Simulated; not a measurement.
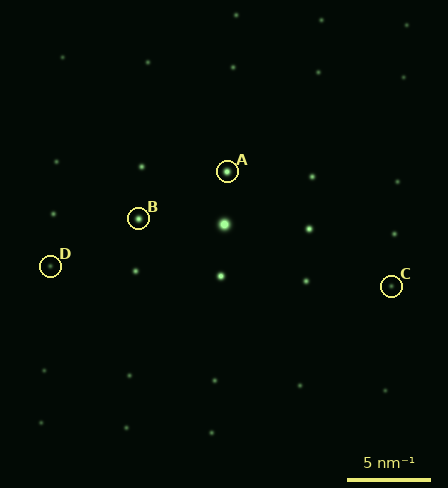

Kinematic zone-axis pattern, calculated for 200 keV electrons with B = 0.3 Å². The zone axis points towards the electron source and the pattern is seen from the source side.

The sample is Si, space group Fd-3m (No. 227), a = 5.495 Å. Structure: the end point of a relaxation with DFT, revPBE, plane waves (420 eV) with PAW, scalar-relativistic.

Spot A is indexed -1 1 1 and spot B 0 -2 2.

Q: Index the other marked spots.

A: C = −A − 2B = 1 3 -5 (d = 0.929 Å). D = −A + 2B = 1 -5 3 (d = 0.929 Å).

Q: Give [uvw].

A: The cross product of A and B is parallel to [211]; every spot obeys hu + kv + lw = 0.

Q: What are the spacings of A and B and the angle between them?

A: d(A) = 3.173 Å, d(B) = 1.943 Å, and the angle is 90.0°.

Cost: a run of the revPBE relaxation behind this (2 atoms in its input) took 1.7 s (wall time) on 4 threads (processor not recorded). The program was a development build.
